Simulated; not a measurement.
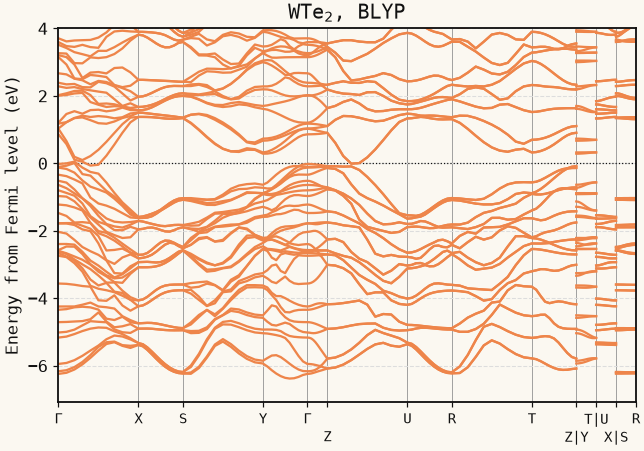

Band structure. Energies are counted from the Fermi level.

> What lattice type does the k path imply?

A primitive orthorhombic lattice: the path Γ–X–S–Y–Γ–Z–U–R–T–Z|Y–T|U–X|S–R runs through the special points of its Brillouin zone.

Structure: WTe₂, space group Pmn2_1 (No. 31), 12 atoms in the cell; a = 3.50 Å, b = 6.28 Å, c = 14.07 Å, α = 90.00°, β = 90.00°, γ = 90.00°.

Level of theory: BLYP, built-in PAW, no spin polarisation, no spin-orbit coupling, 8×5×2 k mesh, 420 eV cutoff, Fermi-Dirac smearing of 0.05 eV.

> Is there a gap at the Fermi level?

A metal: bands cross the Fermi level along this path.

> Which levels at Y lie nearest to the Fermi level?

At Y the nearest levels lie 0.64 eV below and 0.28 eV above the Fermi level.

Spin-orbit coupling is left out, which matters for W and Te. The PAW data sets were made with another functional. The bands barely touch at this filling, so a functional that widens gaps may open one. The cell is at 8 GPa in this functional. Bands are joined in order of energy, so crossings between the computed points show as kinks or gaps. In reduced coordinates of the cell that was run, X is (0.5, 0, 0), S is (0.5, 0.5, 0), Y is (0, 0.5, 0), Z is (0, 0, 0.5), U is (0.5, 0, 0.5), R is (0.5, 0.5, 0.5) and T is (0, 0.5, 0.5).

Time and hardware: the BLYP band structure behind this (12 atoms in its input) took 4.7 min of wall time on 2 threads of Arm Neoverse V1, with a peak memory of 2.6 GiB. Launch command: `dft run input.yaml --threads 2 --pin off --max-ram 5120MiB --backend cpu --events-out ev --progress --plain --runs-dir out`. The host was shared, so the time is rough. The program was a development build.
